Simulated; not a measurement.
The input:

```
crystal:
  lattice:
    - [3.173597, 5.496827, 0.0]
    - [-3.173597, 5.496827, 0.0]
    - [0.0, 0.0, 3.964505]
  atoms:
    - { symbol: Cu, position: [0.0, 0.0, 0.5] }
    - { symbol: Cu, position: [0.249, 0.751, 0.0] }
    - { symbol: Cu, position: [0.751, 0.0, 0.0] }
    - { symbol: Cu, position: [0.0, 0.249, 0.0] }
    - { symbol: Si, position: [0.3333, 0.3334, 0.0] }
    - { symbol: Si, position: [0.6667, 0.6666, 0.0] }
    - { symbol: Zr, position: [0.58, 0.42, 0.5] }
    - { symbol: Zr, position: [0.42, 0.0, 0.5] }
    - { symbol: Zr, position: [0.0, 0.58, 0.5] }
  symmetry: { tolerance: 0.0003 }
kpoints:
  mp_grid: { grid: [6, 6, 9], shift: [0, 0, 0] }
  band_path:
    path:
      - [0.0, 0.0, 0.0]
      - [0.49999993, 0.50000002, 0.0]
      - [0.33333329, 0.66666676, 0.0]
      - [0.0, 0.0, 0.0]
      - [0.0, 0.0, 0.5]
      - [0.49999993, 0.50000002, 0.5]
      - [0.33333329, 0.66666676, 0.5]
      - [0.0, 0.0, 0.5]
    npoints: 7
magnetization:
  spin_polarized: false
scf:
  occupations: { method: gaussian, width: 0.0812 }
  lower_state_search: "off"
  max_iter: 200
hamiltonian:
  pseudopotentials: { kind: paw }
  xc: { exchange: r2scan, correlation: pbe }
basis:
  ecutwfc: 500
  fft_grid_basis: typed
output:
  forces: true
  stress: true
  eigenvalues: true
  bader: true
  populations: true
  elf: true
  write_potential: true
  volumetric_format: npy
  dos:
    e_range: [-12, 8]
    de: 0.05
    projected: { site_lists: { Cu: [Cu], Si: [Si], Zr: [Zr] } }
checkpoint:
  read: saved_state
```

What does the calculation give for the electronic structure? The path is Γ–M–K–Γ–A–L–H–A.

A metal: 3 bands cross the Fermi level along this path. The last band that the electron count would fill rises to 0.25 eV above the Fermi level between Γ and A, leaving holes there, and the next band dips to 0.20 eV below it between K and Γ, holding electrons: an overlap of 0.45 eV. At Γ the nearest levels lie 0.77 eV below and 0.22 eV above the Fermi level.

The atoms aren't at rest in this cell (largest force 0.6 eV/Å), so the relaxed material can differ.

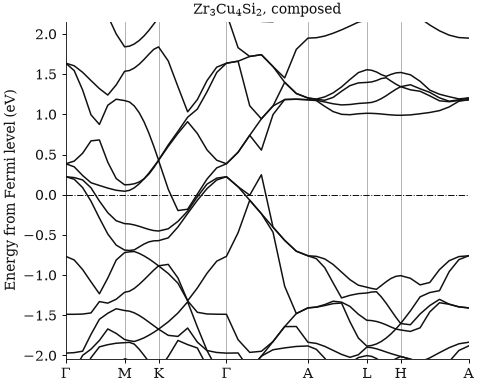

Band structure. Energies are counted from the Fermi level. The path runs straight from each named point to the next.

Run time: the run behind this (9 atoms in its input) needed 4.5 min on one thread (processor not recorded). The program was a development build.
